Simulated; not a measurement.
Ti₆O

The calculation's input:

```
crystal:
  lattice:
    - [5.14, 0.0, 0.0]
    - [-2.57, 4.4513705755, 0.0]
    - [0.0, 0.0, 9.48]
  atoms:
    - { symbol: Ti, position: [0.6667333333, 0.9999666667, 0.125] }
    - { symbol: Ti, position: [3.33333e-05, 0.6667666667, 0.125] }
    - { symbol: Ti, position: [0.3332333333, 0.3332666667, 0.125] }
    - { symbol: Ti, position: [0.9999666667, 0.6667333333, 0.625] }
    - { symbol: Ti, position: [0.6667666667, 3.33333e-05, 0.625] }
    - { symbol: Ti, position: [0.3332666667, 0.3332333333, 0.625] }
    - { symbol: Ti, position: [0.3332666667, 3.33333e-05, 0.875] }
    - { symbol: Ti, position: [0.9999666667, 0.3332333333, 0.875] }
    - { symbol: Ti, position: [0.6667666667, 0.6667333333, 0.875] }
    - { symbol: Ti, position: [3.33333e-05, 0.3332666667, 0.375] }
    - { symbol: Ti, position: [0.3332333333, 0.9999666667, 0.375] }
    - { symbol: Ti, position: [0.6667333333, 0.6667666667, 0.375] }
    - { symbol: O, position: [0.3333333333, 0.6666666667, 0.75] }
    - { symbol: O, position: [0.6666666667, 0.3333333333, 0.25] }
basis:
  ecutwfc: 420
kpoints:
  mp_grid: { grid: [12, 12, 4] }
hamiltonian:
  xc: pbesol
scf:
  occupations: { method: gaussian, width: 0.1 }
output:
  forces: true
  stress: true
  eigenvalues: true
  write_density: true
  write_potential: true
  elf: true
  volumetric_format: npy
relax:
  adjacent_minimum: "off"
  f_tol: 0.01
  max_steps: 40
```

Command:

```sh
dft run input.yaml --threads 4 --pin off --max-ram 10240MiB --backend cpu --events-out ev --progress --plain --runs-dir out
```

Below, planes, directions and counts refer to the conventional cell (a = 5.14 Å, b = 5.14 Å, c = 9.48 Å, α = 90.00°, β = 90.00°, γ = 120.00°).

The fields are those of the run's last geometry, not of the input's.

Space group P-31c; computed pressure about −6 GPa in this cell; computed without spin polarisation.

All numbers below come from DFT PBEsol, scalar-relativistic, plane waves, PAW.

In a PAW calculation such maps are meaningful between the atoms, not at the nuclei.

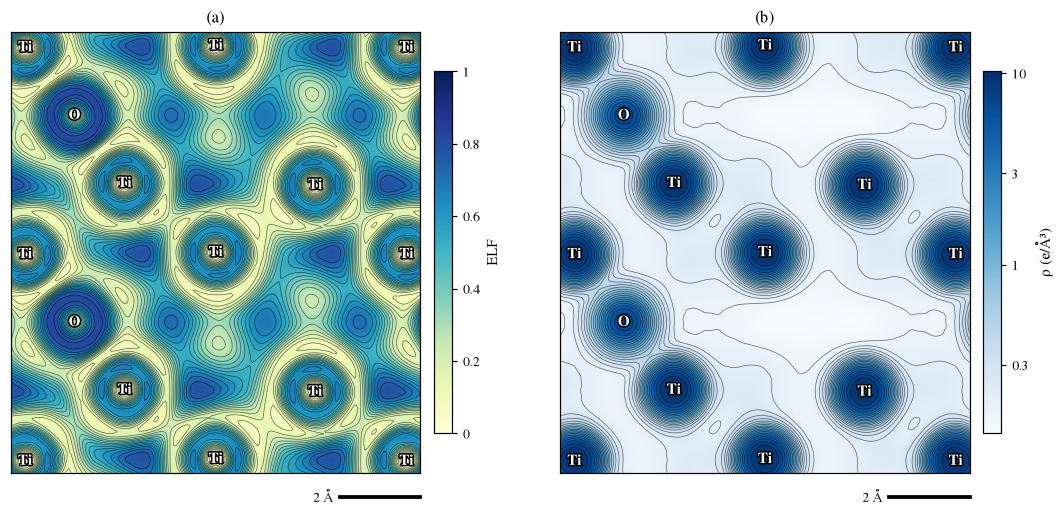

Figure 1. (a) ELF; (b) valence pseudo-density on the (11̄0) plane of the conventional cell.

Q: What do the fields say about this system?

A: Atoms in the plane: Ti and O.
Ti–O (2.09 Å): the density is about 0.48 e/Å³ at the midpoint; the ELF peaks at about 0.80 in the valence shell of O, 0.6 Å from its nucleus, and is about 0.10 at the midpoint: no shared electron pair shows on this line.
Ti–Ti (2.85 Å): the density is about 0.2 e/Å³ at the midpoint; the ELF is about 0.20 at the midpoint: no shared electron pair shows on this line.
Ti–Ti (2.99 Å): ρ at the midpoint is about 0.17 e/Å³; the ELF is about 0.15 at the midpoint; no localised pair shows between them.
Ti–Ti (3.04 Å): ρ is about 0.17 e/Å³ halfway; the ELF is about 0.30 at the midpoint.
Between the atoms the lowest density in this plane is 0.13 e/Å³.
The ELF has a maximum of about 0.80 in the space between the atoms, 1.7 Å from four Ti atoms, on no atom or two-centre bond.
The features right at Ti lie inside the PAW spheres, where the map follows smoothed inner orbitals and isn't to be read closely.

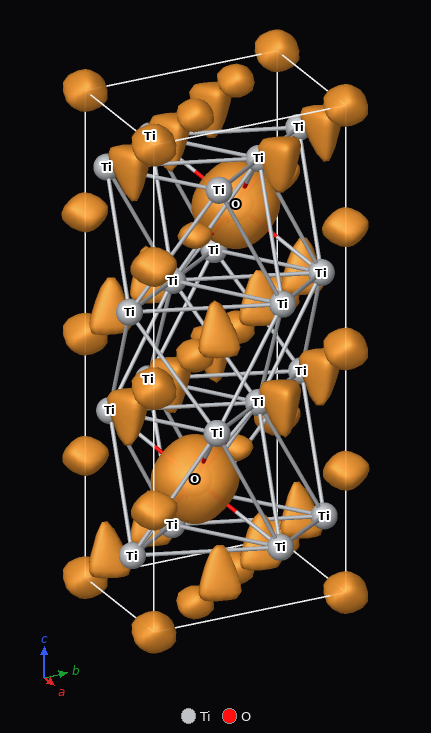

Figure 2. Isosurface of the ELF at 0.65 (orange), seen slightly off an axis. Only the valence region is drawn (cores and ρ < 0.01 e/Å³ removed). Sticks mark near contacts.

Q: What do the ELF domains correspond to?

A: The surface consists of two regions wrapped around O (the valence shell of each) and 22 pockets between the atoms, centred on no nucleus (multi-centre or interstitial), counted in one cell of 14 atoms. Any copies at cell faces, edges or corners count once.


 Ti–Ti (2.83 Å): the ELF is about 0.25 at the midpoint: no shared electron pair shows on this line.

Q: Does the calculation give a band gap?

A: It has no gap at the Fermi level in this calculation; for some compounds with open d or f shells that is a failure of the functional, or of the magnetic order tried, and not a property.

Timing: the PBEsol relaxation behind this (14 atoms in its input) took 4.8 min of wall time on 4 threads of AMD EPYC (Zen 3), with a peak memory of 1.5 GiB. The host was shared, and the program was a development build.
